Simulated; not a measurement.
System: Ti₃Al₅, space group Pmmm (No. 47).

The given structure:
```xyz
8
Lattice="3.8854 0.0000 0.0000 0.0000 4.0018 0.0000 0.0000 0.0000 8.0524" Properties=species:S:1:pos:R:3 pbc="T T T"
Ti    0.0000    2.0009    2.1307
Ti    0.0000    2.0009    5.9217
Ti    1.9427    2.0009    0.0000
Al    0.0000    0.0000    0.0000
Al    0.0000    0.0000    4.0262
Al    1.9427    2.0009    4.0262
Al    1.9427    0.0000    1.9463
Al    1.9427    0.0000    6.1061
```

One of the inputs:
```
crystal:
  lattice:
    - [3.8431416201, 0.0, 0.0]
    - [0.0, 3.9573891414, 0.0]
    - [0.0, 0.0, 7.9650325037]
  atoms:
    - { symbol: Ti, position: [0.0, 0.5, 0.2645709853] }
    - { symbol: Ti, position: [0.0, 0.5, 0.7354290147] }
    - { symbol: Ti, position: [0.5, 0.5, 0.0] }
    - { symbol: Al, position: [0.0, 0.0, 0.0] }
    - { symbol: Al, position: [0.0, 0.0, 0.5] }
    - { symbol: Al, position: [0.5, 0.5, 0.5] }
    - { symbol: Al, position: [0.5, 0.0, 0.2418794782] }
    - { symbol: Al, position: [0.5, 0.0, 0.7581205218] }
basis:
  ecutwfc: 420
kpoints:
  mp_grid: { grid: [10, 10, 6] }
hamiltonian:
  xc: pbesol
scf:
  occupations: { method: gaussian, width: 0.1 }
output:
  forces: true
  stress: true
  eigenvalues: true
relax:
  adjacent_minimum: "off"
  f_tol: 0.008
  max_steps: 50
  cell: { stress_tol: 0.08, p_target: 4.0 }
```

Command:
```bash
dft run input.yaml --threads 2 --pin off --max-ram 5120MiB --backend cpu --events-out ev --progress --plain --runs-dir out
```

Calculation: volume, enthalpy and cell of a crystal along a series of hydrostatic pressures at zero temperature, keeping its symmetry; changes are against the given cell; the k mesh follows the cell and the gap; plane waves with PAW datasets, Γ-centred k mesh. Level: PBEsol, no spin polarisation.

wave cutoff 420 eV; occupations Gaussian; k mesh at zero pressure 10×10×6; smearing width at zero pressure 0.1 eV.

What does the calculation give for the volume change and change of a against applied pressure? The applied pressure takes the values −1, 0, 1, 4, 12, 25 GPa.

The volume change falls from 0.82 % at applied pressure −1 GPa to −14.70 % at 25 GPa. The change of a falls from 0.26 % at applied pressure −1 GPa to −4.99 % at 25 GPa. The solid is metallic at every point.

```csv
applied pressure (GPa),volume change (%),change of a (%)
-1,0.82,0.26
0,0.00,0.00
1,-0.87,-0.28
4,-3.21,-1.05
12,-8.41,-2.78
25,-14.70,-4.99
```

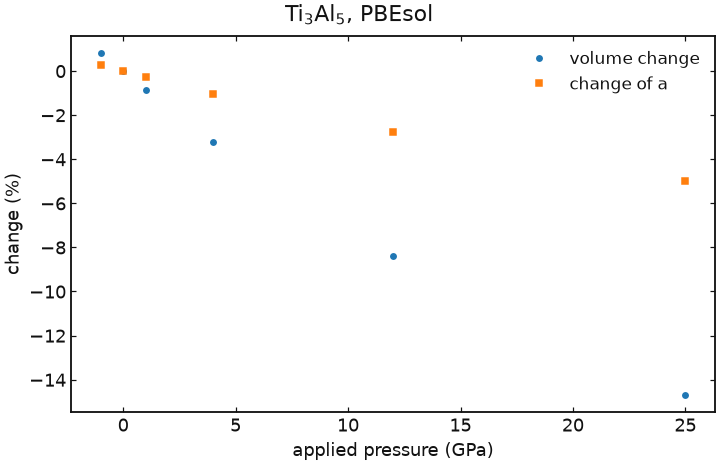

Cost: 6 timed runs behind this (inputs of 8 atoms) took 54 to 78 s of wall time each (median 57 s), on 2 threads of AMD EPYC 7R43 (Zen 3) or Arm Neoverse V1. Among them: PBEsol cell relaxation, 78 s. The hosts were shared with other jobs. The program was a development build.
